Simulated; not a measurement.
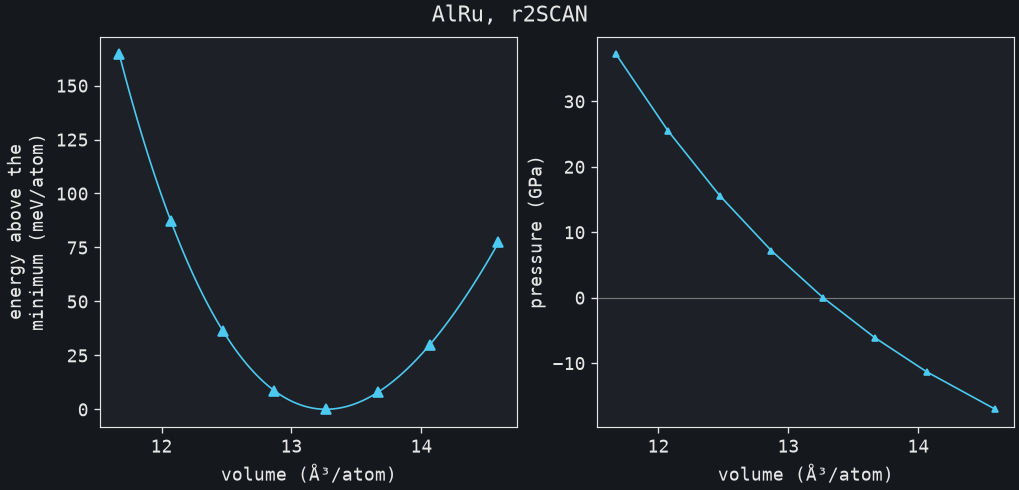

The plot gives the computed energy above the minimum and pressure against volume for AlRu, space group Pm-3m (No. 221).

Structure:
```
Al Ru
1.0
     2.98262    0.00000    0.00000
     0.00000    2.98262    0.00000
     0.00000    0.00000    2.98262
Al Ru
1 1
Direct
  0.00000 0.00000 0.00000
  0.50000 0.50000 0.50000
```

Computed with an electronic-structure code: third-order Birch-Murnaghan fit to density functional energies at scaled volumes of the given relaxed cell, shape and atoms relaxed at each volume (as far as symmetry leaves them free); energies count from the fitted minimum; plane waves with PAW datasets, Γ-centred k mesh. Level: r2SCAN, no spin polarisation.

- wave cutoff: 500 eV
- k mesh: 14×14×14
- occupations: Gaussian
- smearing width: 0.1 eV

Give the values behind the plot as a table.

```
volume (Å³/atom)  energy above the minimum (meV/atom)  pressure (GPa)
          11.675                                164.4           37.16
          12.073                                 87.1           25.50
          12.471                                 36.5           15.60
          12.869                                  8.6            7.17
          13.267                                  0.0           -0.01
          13.665                                  7.9           -6.12
          14.063                                 29.8          -11.32
          14.593                                 77.3          -17.07
```

Wall time of the runs with 2 atoms in the input, where recorded: r2SCAN single point (5 runs), 5.7 to 5.8 s each on one thread of Arm Neoverse V1; r2SCAN cell relaxation, 63 s on one thread of Intel Xeon at 2.5 GHz (Skylake/Cascade Lake). Launch command: `dft run input.yaml --threads 1 --pin off --max-ram 2560MiB --backend cpu --events-out ev --progress --plain --runs-dir out`. Each time covers all that its run computed. The hosts were shared, and the program was a development build.
